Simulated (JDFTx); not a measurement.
## Geometry relaxation of KMgF₃ (part 2 of 2)

Continued. System: KMgF₃ (5 atoms in the cell). Method: Kohn-Sham DFT of a periodic cell, LDA, PseudoDojo-SR-LDA-0.4.1-standard, no spin polarisation (JDFTx 1.7.0 (patched build)); cutoff 1142.88 eV, 7×7×7 k-mesh, fermi-dirac of 0.05 eV. The structure derives from an entry of the Crystallography Open Database.

Geometry of the input (Å; fractional positions):
```
3.9859  0.0000  0.0000
0.0000  3.9859  0.0000
0.0000  0.0000  3.9859
K  0.5000  0.5000  0.5000
Mg 0.0000  0.0000  0.0000
F  0.0000  0.0000  0.5000
F  0.0000  0.5000  0.0000
F  0.5000  0.0000  0.0000
```

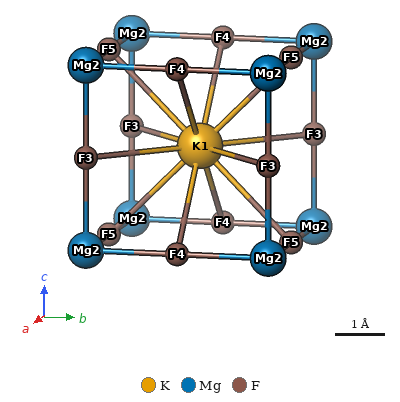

Figure 1. The geometry at step 3 of the log (ball-and-stick view of the cell of the calculation, seen slightly off an axis; atoms are numbered from 1 in the order of the input).

### The program's output, continued
```
-------- Electronic minimization -----------
Will mix electronic density at each iteration.
	FillingsUpdate:  mu: +0.148204445  nElectrons: 40.000000
	FillingsUpdate:  mu: +0.160150234  nElectrons: 40.000000
SCF: Cycle:  0   F: -160.158724959296563   dF: -2.800e-03   |Residual|: 3.772e-02   |deigs|: 3.076e-02
	FillingsUpdate:  mu: +0.167320497  nElectrons: 40.000000
SCF: Cycle:  1   F: -160.159630877327743   dF: -9.059e-04   |Residual|: 3.068e-03   |deigs|: 4.636e-03
	FillingsUpdate:  mu: +0.167429678  nElectrons: 40.000000
SCF: Cycle:  2   F: -160.159635071092993   dF: -4.194e-06   |Residual|: 1.403e-03   |deigs|: 4.392e-04
	FillingsUpdate:  mu: +0.167219230  nElectrons: 40.000000
SCF: Cycle:  3   F: -160.159636100047436   dF: -1.029e-06   |Residual|: 3.263e-04   |deigs|: 2.904e-04
	FillingsUpdate:  mu: +0.167231633  nElectrons: 40.000000
SCF: Cycle:  4   F: -160.159636286675322   dF: -1.866e-07   |Residual|: 1.967e-04   |deigs|: 1.162e-04
	FillingsUpdate:  mu: +0.167220534  nElectrons: 40.000000
SCF: Cycle:  5   F: -160.159636327101424   dF: -4.043e-08   |Residual|: 8.147e-05   |deigs|: 2.674e-05
	FillingsUpdate:  mu: +0.167198180  nElectrons: 40.000000
SCF: Cycle:  6   F: -160.159636340153099   dF: -1.305e-08   |Residual|: 2.496e-05   |deigs|: 2.889e-05
	FillingsUpdate:  mu: +0.167198733  nElectrons: 40.000000
SCF: Cycle:  7   F: -160.159636343668126   dF: -3.515e-09   |Residual|: 5.997e-06   |deigs|: 1.793e-05
	FillingsUpdate:  mu: +0.167198657  nElectrons: 40.000000
SCF: Cycle:  8   F: -160.159636344899354   dF: -1.231e-09   |Residual|: 5.928e-06   |deigs|: 1.661e-05
	FillingsUpdate:  mu: +0.167197892  nElectrons: 40.000000
SCF: Cycle:  9   F: -160.159636345380505   dF: -4.812e-10   |Residual|: 4.690e-06   |deigs|: 1.577e-05
	FillingsUpdate:  mu: +0.167196249  nElectrons: 40.000000
SCF: Cycle: 10   F: -160.159636345527758   dF: -1.473e-10   |Residual|: 4.650e-06   |deigs|: 1.611e-05
SCF: Converged (|Delta E|<1.000000e-09 for 2 iters).

Setting wave functions to eigenvectors of Hamiltonian
# Lattice vectors:
R =
[      7.37548            0            0  ]
[            0      7.37548            0  ]
[            0            0      7.37548  ]
unit cell volume = 401.209

# Strain tensor in Cartesian coordinates:
[   -0.0208143            0            0  ]
[            0   -0.0208143            0  ]
[            0            0   -0.0208143  ]

# Stress tensor in Cartesian coordinates [Eh/a0^3]:
[ -9.00707e-06            0            0  ]
[            0 -9.00707e-06            0  ]
[            0            0 -9.00707e-06  ]

# Ionic positions in lattice coordinates:
ion K   0.500000000000000   0.500000000000000   0.500000000000000 1
ion Mg  -0.000000000000000  -0.000000000000000   0.000000000000000 1
ion F  -0.000000000000000   0.000000000000000   0.500000000000000 1
ion F   0.000000000000000   0.500000000000000   0.000000000000000 1
ion F   0.500000000000000   0.000000000000000   0.000000000000000 1

# Forces in Cartesian coordinates:
force K   0.000000000000000   0.000000000000000   0.000000000000000 1
force Mg  -0.000000000000000   0.000000000000000  -0.000000000000000 1
force F  -0.000000000000000   0.000000000000000  -0.000000000000000 1
force F  -0.000000000000000  -0.000000000000000   0.000000000000000 1
force F  -0.000000000000000   0.000000000000000   0.000000000000000 1

# Energy components:
   Eewald =     -102.1444012914463428
       EH =       47.7712298435872924
     Eloc =     -149.4247850536682165
      Enl =      -22.1525756918423369
      Exc =      -30.3506000603277641
 Exc_core =        3.1355874589020645
       KE =       93.0059084492675225
-------------------------------------
     Etot =     -160.1596363455277583
       TS =        0.0000000000000016
-------------------------------------
        F =     -160.1596363455277583

LatticeMinimize: Iter:   2  F: -160.159636345527758  |grad|_K:  8.310e-04  alpha:  1.000e+00  linmin:  1.000e+00

#--- Lowdin population analysis ---
# oxidation-state K +0.798
# oxidation-state Mg +1.648
# oxidation-state F -0.750 -0.750 -0.750

-------- Electronic minimization -----------
Will mix electronic density at each iteration.
	FillingsUpdate:  mu: +0.167196249  nElectrons: 40.000000
	FillingsUpdate:  mu: +0.166448937  nElectrons: 40.000000
SCF: Cycle:  0   F: -160.159638789527719   dF: -1.222e-05   |Residual|: 2.167e-03   |deigs|: 1.165e-04
	FillingsUpdate:  mu: +0.166033670  nElectrons: 40.000000
SCF: Cycle:  1   F: -160.159641823680090   dF: -3.034e-06   |Residual|: 2.411e-04   |deigs|: 2.689e-04
	FillingsUpdate:  mu: +0.166019805  nElectrons: 40.000000
SCF: Cycle:  2   F: -160.159641897689426   dF: -7.401e-08   |Residual|: 7.370e-05   |deigs|: 3.211e-05
	FillingsUpdate:  mu: +0.166028353  nElectrons: 40.000000
SCF: Cycle:  3   F: -160.159641907566112   dF: -9.877e-09   |Residual|: 5.184e-05   |deigs|: 1.415e-05
	FillingsUpdate:  mu: +0.166041961  nElectrons: 40.000000
SCF: Cycle:  4   F: -160.159641910819545   dF: -3.253e-09   |Residual|: 1.049e-05   |deigs|: 1.197e-05
	FillingsUpdate:  mu: +0.166041074  nElectrons: 40.000000
SCF: Cycle:  5   F: -160.159641911430526   dF: -6.110e-10   |Residual|: 6.679e-06   |deigs|: 5.426e-06
	FillingsUpdate:  mu: +0.166042002  nElectrons: 40.000000
SCF: Cycle:  6   F: -160.159641911614983   dF: -1.845e-10   |Residual|: 2.523e-06   |deigs|: 4.516e-06
SCF: Converged (|Delta E|<1.000000e-09 for 2 iters).

Setting wave functions to eigenvectors of Hamiltonian
# Lattice vectors:
R =
[      7.38312            0            0  ]
[            0      7.38312            0  ]
[            0            0      7.38312  ]
unit cell volume = 402.457

# Strain tensor in Cartesian coordinates:
[   -0.0198003            0            0  ]
[            0   -0.0198003            0  ]
[            0            0   -0.0198003  ]

# Stress tensor in Cartesian coordinates [Eh/a0^3]:
[  1.76331e-07            0            0  ]
[            0  1.76331e-07            0  ]
[            0            0  1.76331e-07  ]

# Ionic positions in lattice coordinates:
ion K   0.500000000000000   0.500000000000000   0.500000000000000 1
ion Mg  -0.000000000000000  -0.000000000000000   0.000000000000000 1
ion F  -0.000000000000000   0.000000000000000   0.500000000000000 1
ion F   0.000000000000000   0.500000000000000   0.000000000000000 1
ion F   0.500000000000000   0.000000000000000   0.000000000000000 1

# Forces in Cartesian coordinates:
force K  -0.000000000000000  -0.000000000000000  -0.000000000000000 1
force Mg   0.000000000000000   0.000000000000000   0.000000000000000 1
force F  -0.000000000000000   0.000000000000000   0.000000000000000 1
force F  -0.000000000000000   0.000000000000000   0.000000000000000 1
force F  -0.000000000000000   0.000000000000000   0.000000000000000 1

# Energy components:
   Eewald =     -102.0387322049525665
       EH =       47.8279445337834730
     Eloc =     -149.5819340514845806
      Enl =      -22.1502983456839750
      Exc =      -30.3475371473799989
 Exc_core =        3.1355874527186782
       KE =       92.9953278513840047
-------------------------------------
     Etot =     -160.1596419116149832
       TS =        0.0000000000000016
-------------------------------------
        F =     -160.1596419116149832

LatticeMinimize: Iter:   3  F: -160.159641911614983  |grad|_K:  1.632e-05  alpha:  1.000e+00  linmin:  1.000e+00

#--- Lowdin population analysis ---
# oxidation-state K +0.798
# oxidation-state Mg +1.648
# oxidation-state F -0.750 -0.750 -0.750

-------- Electronic minimization -----------
Will mix electronic density at each iteration.
	FillingsUpdate:  mu: +0.166042002  nElectrons: 40.000000
	FillingsUpdate:  mu: +0.166057137  nElectrons: 40.000000
SCF: Cycle:  0   F: -160.159641911525000   dF: -4.484e-09   |Residual|: 9.853e-06   |deigs|: 3.483e-06
	FillingsUpdate:  mu: +0.166059363  nElectrons: 40.000000
SCF: Cycle:  1   F: -160.159641911876662   dF: -3.517e-10   |Residual|: 2.514e-05   |deigs|: 3.464e-06
	FillingsUpdate:  mu: +0.166056765  nElectrons: 40.000000
SCF: Cycle:  2   F: -160.159641911316783   dF: +5.599e-10   |Residual|: 4.190e-05   |deigs|: 3.867e-06
	FillingsUpdate:  mu: +0.166061083  nElectrons: 40.000000
SCF: Cycle:  3   F: -160.159641911993248   dF: -6.765e-10   |Residual|: 2.295e-05   |deigs|: 6.391e-06
	FillingsUpdate:  mu: +0.166062068  nElectrons: 40.000000
SCF: Cycle:  4   F: -160.159641912162044   dF: -1.688e-10   |Residual|: 1.641e-05   |deigs|: 4.724e-06
SCF: Converged (|Delta E|<1.000000e-09 for 2 iters).

Setting wave functions to eigenvectors of Hamiltonian
# Lattice vectors:
R =
[      7.38298            0            0  ]
[            0      7.38298            0  ]
[            0            0      7.38298  ]
unit cell volume = 402.434

# Strain tensor in Cartesian coordinates:
[   -0.0198189            0            0  ]
[            0   -0.0198189            0  ]
[            0            0   -0.0198189  ]

# Stress tensor in Cartesian coordinates [Eh/a0^3]:
[  6.22111e-08            0            0  ]
[            0  6.22111e-08            0  ]
[            0            0  6.22111e-08  ]

# Ionic positions in lattice coordinates:
ion K   0.500000000000000   0.500000000000000   0.500000000000000 1
ion Mg  -0.000000000000000  -0.000000000000000   0.000000000000000 1
ion F  -0.000000000000000   0.000000000000000   0.500000000000000 1
ion F   0.000000000000000   0.500000000000000   0.000000000000000 1
ion F   0.500000000000000  -0.000000000000000   0.000000000000000 1

# Forces in Cartesian coordinates:
force K   0.000000000000000   0.000000000000000  -0.000000000000000 1
force Mg  -0.000000000000000  -0.000000000000000  -0.000000000000000 1
force F  -0.000000000000000  -0.000000000000000   0.000000000000000 1
force F   0.000000000000000  -0.000000000000000   0.000000000000000 1
force F  -0.000000000000000   0.000000000000000  -0.000000000000000 1

# Energy components:
   Eewald =     -102.0406719625250247
       EH =       47.8269733238842534
     Eloc =     -149.5791835458319952
      Enl =      -22.1503722577109272
      Exc =      -30.3476121290624761
 Exc_core =        3.1355874528353249
       KE =       92.9956372062488015
-------------------------------------
     Etot =     -160.1596419121620443
       TS =        0.0000000000000016
-------------------------------------
        F =     -160.1596419121620443

LatticeMinimize: Iter:   4  F: -160.159641912162044  |grad|_K:  5.757e-06  alpha:  1.000e+00  linmin: -1.000e+00

#--- Lowdin population analysis ---
# oxidation-state K +0.798
# oxidation-state Mg +1.648
# oxidation-state F -0.750 -0.750 -0.750

-------- Electronic minimization -----------
Will mix electronic density at each iteration.
	FillingsUpdate:  mu: +0.166062068  nElectrons: 40.000000
	FillingsUpdate:  mu: +0.166075940  nElectrons: 40.000000
SCF: Cycle:  0   F: -160.159641911145059   dF: -1.108e-09   |Residual|: 3.315e-06   |deigs|: 2.342e-06
	FillingsUpdate:  mu: +0.166075153  nElectrons: 40.000000
SCF: Cycle:  1   F: -160.159641911203664   dF: -5.861e-11   |Residual|: 1.315e-06   |deigs|: 2.110e-06
	FillingsUpdate:  mu: +0.166074892  nElectrons: 40.000000
SCF: Cycle:  2   F: -160.159641911208951   dF: -5.286e-12   |Residual|: 7.960e-07   |deigs|: 1.936e-06
SCF: Converged (|Delta E|<1.000000e-09 for 2 iters).

Setting wave functions to eigenvectors of Hamiltonian
LatticeMinimize: 	Wolfe criterion not satisfied: alpha: 1  (E-E0)/|gdotd0|: 1.33025  gdotd/gdotd0: -2.37605 (taking cubic step)

-------- Electronic minimization -----------
Will mix electronic density at each iteration.
	FillingsUpdate:  mu: +0.166074892  nElectrons: 40.000000
	FillingsUpdate:  mu: +0.166069040  nElectrons: 40.000000
SCF: Cycle:  0   F: -160.159641912105997   dF: -8.027e-10   |Residual|: 3.873e-06   |deigs|: 1.553e-06
	FillingsUpdate:  mu: +0.166068115  nElectrons: 40.000000
SCF: Cycle:  1   F: -160.159641912142433   dF: -3.644e-11   |Residual|: 1.137e-05   |deigs|: 1.598e-06
SCF: Converged (|Delta E|<1.000000e-09 for 2 iters).

Setting wave functions to eigenvectors of Hamiltonian
LatticeMinimize: 	Wolfe criterion not satisfied: alpha: 0.150378  (E-E0)/|gdotd0|: 0.0273713  gdotd/gdotd0: -2.92966 (taking cubic step)

-------- Electronic minimization -----------
Will mix electronic density at each iteration.
	FillingsUpdate:  mu: +0.166068115  nElectrons: 40.000000
	FillingsUpdate:  mu: +0.166062444  nElectrons: 40.000000
SCF: Cycle:  0   F: -160.159641912227244   dF: -2.740e-11   |Residual|: 5.401e-06   |deigs|: 1.298e-06
	FillingsUpdate:  mu: +0.166063743  nElectrons: 40.000000
SCF: Cycle:  1   F: -160.159641912249924   dF: -2.268e-11   |Residual|: 6.699e-06   |deigs|: 3.465e-06
SCF: Converged (|Delta E|<1.000000e-09 for 2 iters).

Setting wave functions to eigenvectors of Hamiltonian
# Lattice vectors:
R =
[      7.38297            0            0  ]
[            0      7.38297            0  ]
[            0            0      7.38297  ]
unit cell volume = 402.433

# Strain tensor in Cartesian coordinates:
[   -0.0198197            0            0  ]
[            0   -0.0198197            0  ]
[            0            0   -0.0198197  ]

# Stress tensor in Cartesian coordinates [Eh/a0^3]:
[  2.93672e-08            0            0  ]
[            0  2.93672e-08            0  ]
[            0            0  2.93672e-08  ]

# Ionic positions in lattice coordinates:
ion K   0.500000000000000   0.500000000000000   0.500000000000000 1
ion Mg  -0.000000000000000  -0.000000000000000   0.000000000000000 1
ion F  -0.000000000000000   0.000000000000000   0.500000000000000 1
ion F   0.000000000000000   0.500000000000000   0.000000000000000 1
ion F   0.500000000000000  -0.000000000000000   0.000000000000000 1

# Forces in Cartesian coordinates:
force K   0.000000000000000   0.000000000000000  -0.000000000000000 1
force Mg   0.000000000000000   0.000000000000000  -0.000000000000000 1
force F   0.000000000000000  -0.000000000000000  -0.000000000000000 1
force F  -0.000000000000000  -0.000000000000000   0.000000000000000 1
force F  -0.000000000000000  -0.000000000000000  -0.000000000000000 1

# Energy components:
   Eewald =     -102.0407525175414207
       EH =       47.8268874663900334
     Eloc =     -149.5789807646459906
      Enl =      -22.1503563455604997
      Exc =      -30.3476032752085807
 Exc_core =        3.1355874528401908
       KE =       92.9955760714763642
-------------------------------------
     Etot =     -160.1596419122499242
       TS =        0.0000000000000016
-------------------------------------
        F =     -160.1596419122499242

LatticeMinimize: Iter:   5  F: -160.159641912249924  |grad|_K:  2.718e-06  alpha:  8.275e-02  linmin: -1.000e+00
LatticeMinimize: Converged (|Delta F|<1.000000e-06 for 2 iters).

#--- Lowdin population analysis ---
# oxidation-state K +0.798
# oxidation-state Mg +1.648
# oxidation-state F -0.750 -0.750 -0.750

Dumping 'run.eigStats' ...
	eMin: -2.448069 at state 0 ( [ +0.000000 +0.000000 +0.000000 ] spin 0 )
	HOMO: +0.110844 at state 19 ( [ +0.428571 +0.428571 +0.428571 ] spin 0 )
	mu  : +0.166064
	LUMO: +0.386746 at state 0 ( [ +0.000000 +0.000000 +0.000000 ] spin 0 )
	eMax: +0.682994 at state 19 ( [ +0.428571 +0.428571 +0.428571 ] spin 0 )
	HOMO-LUMO gap: +0.275902
	Optical gap  : +0.286555 at state 0 ( [ +0.000000 +0.000000 +0.000000 ] spin 0 )
Done!
```

### Trajectory as extended XYZ (Å, eV, eV/Å), 6 frames, from step=0 to step=5
```
5
Lattice="3.9859 0.0000 0.0000 0.0000 3.9859 0.0000 0.0000 0.0000 3.9859" Properties=species:S:1:pos:R:3:forces:R:3 step=0 energy=-4358.11072
K     1.9930    1.9930    1.9930    0.0000   0.0000   0.0000
Mg    0.0000    0.0000    0.0000    0.0000   0.0000   0.0000
F     0.0000    0.0000    1.9930    0.0000   0.0000   0.0000
F     0.0000    1.9930    0.0000    0.0000   0.0000   0.0000
F     1.9930    0.0000    0.0000    0.0000   0.0000   0.0000
5
Lattice="3.9720 0.0000 0.0000 0.0000 3.9720 0.0000 0.0000 0.0000 3.9720" Properties=species:S:1:pos:R:3:forces:R:3 step=1 energy=-4358.12797
K     1.9860    1.9860    1.9860    0.0000   0.0000   0.0000
Mg    0.0000    0.0000    0.0000    0.0000   0.0000   0.0000
F     0.0000    0.0000    1.9860    0.0000   0.0000   0.0000
F     0.0000    1.9860    0.0000    0.0000   0.0000   0.0000
F     1.9860    0.0000    0.0000    0.0000   0.0000   0.0000
5
Lattice="3.9029 0.0000 0.0000 0.0000 3.9029 0.0000 0.0000 0.0000 3.9029" Properties=species:S:1:pos:R:3:forces:R:3 step=2 energy=-4358.16573
K     1.9515    1.9515    1.9515    0.0000   0.0000   0.0000
Mg    0.0000    0.0000    0.0000    0.0000   0.0000   0.0000
F     0.0000    0.0000    1.9515    0.0000   0.0000   0.0000
F     0.0000    1.9515    0.0000    0.0000   0.0000   0.0000
F     1.9515    0.0000    0.0000    0.0000   0.0000   0.0000
5
Lattice="3.9070 0.0000 0.0000 0.0000 3.9070 0.0000 0.0000 0.0000 3.9070" Properties=species:S:1:pos:R:3:forces:R:3 step=3 energy=-4358.16588
K     1.9535    1.9535    1.9535    0.0000   0.0000   0.0000
Mg    0.0000    0.0000    0.0000    0.0000   0.0000   0.0000
F     0.0000    0.0000    1.9535    0.0000   0.0000   0.0000
F     0.0000    1.9535    0.0000    0.0000   0.0000   0.0000
F     1.9535    0.0000    0.0000    0.0000   0.0000   0.0000
5
Lattice="3.9069 0.0000 0.0000 0.0000 3.9069 0.0000 0.0000 0.0000 3.9069" Properties=species:S:1:pos:R:3:forces:R:3 step=4 energy=-4358.16588
K     1.9535    1.9535    1.9535    0.0000   0.0000   0.0000
Mg    0.0000    0.0000    0.0000    0.0000   0.0000   0.0000
F     0.0000    0.0000    1.9535    0.0000   0.0000   0.0000
F     0.0000    1.9535    0.0000    0.0000   0.0000   0.0000
F     1.9535    0.0000    0.0000    0.0000   0.0000   0.0000
5
Lattice="3.9069 0.0000 0.0000 0.0000 3.9069 0.0000 0.0000 0.0000 3.9069" Properties=species:S:1:pos:R:3:forces:R:3 step=5 energy=-4358.16588
K     1.9534    1.9534    1.9534    0.0000   0.0000   0.0000
Mg    0.0000    0.0000    0.0000    0.0000   0.0000   0.0000
F     0.0000    0.0000    1.9534    0.0000   0.0000   0.0000
F     0.0000    1.9534    0.0000    0.0000   0.0000   0.0000
F     1.9534    0.0000    0.0000    0.0000   0.0000   0.0000
```

### Key numbers

| quantity | value |
| --- | --- |
| outcome | converged |
| space group (tolerance 0.01 Å) | Pm-3m (221) |
| electrons treated | 40 |
| free energy | −4358.1659 eV |
| gap on the k-point mesh | 7.51 eV |
| pressure | 0.00 GPa |
| final volume | 59.63 Å³ |
| largest force (length of the vector) at the end | under 0.001 eV/Å |
| final cell | a = 3.907 Å, b = 3.907 Å, c = 3.907 Å, α = 90.00°, β = 90.00°, γ = 90.00° |
| hardware | 1 thread of Intel Xeon (Sapphire Rapids), 16 GiB of memory available, shared host |

Notes on the run: WARNING: large normalization error in atomic orbital 2s (integral: 0.983987).
